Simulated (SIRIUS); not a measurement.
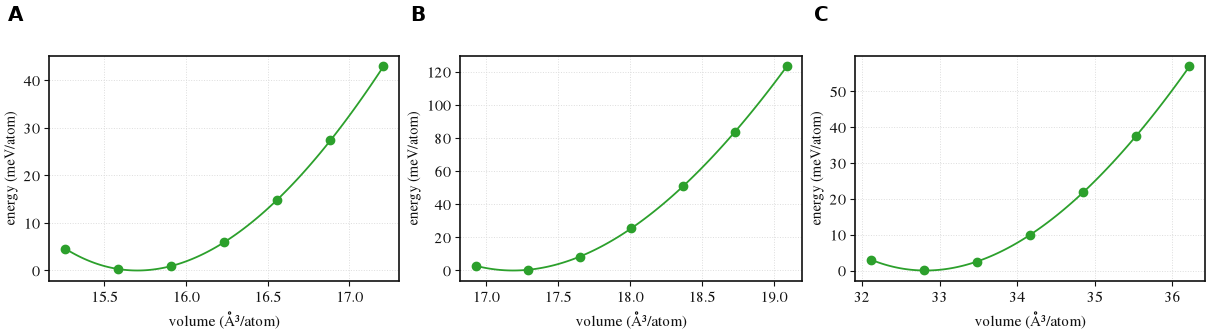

Each panel shows the energy against volume for one of these solids: LaSb, Fm-3m (No. 225); Si, Pm-3m (No. 221); Ta, Im-3m (No. 229).

Calculation (SIRIUS 7.12.0): all-electron LAPW DFT, no spin polarisation; energies at scaled volumes of the given cell, shape and fractions fixed, counted from the fit's minimum, third-order Birch-Murnaghan fit. Level: LDA.

**Which panel belongs to which solid?**

A is Si (energy from 0.31 meV/atom to 42.94 meV/atom, V0 15.7 Å³/atom, B0 113 GPa); B is Ta (energy from 0 meV/atom to 123 meV/atom, V0 17.19 Å³/atom, B0 226 GPa); C is LaSb (energy from 0.09 meV/atom to 56.98 meV/atom, V0 32.82 Å³/atom, B0 62 GPa).

Timing: 3 timed runs behind this (LDA equation of state) took 77 s to 6.4 min of wall time each, on one thread of Arm Neoverse V1 or Intel Xeon 6975P-C (Granite Rapids). The hosts were shared with other jobs.
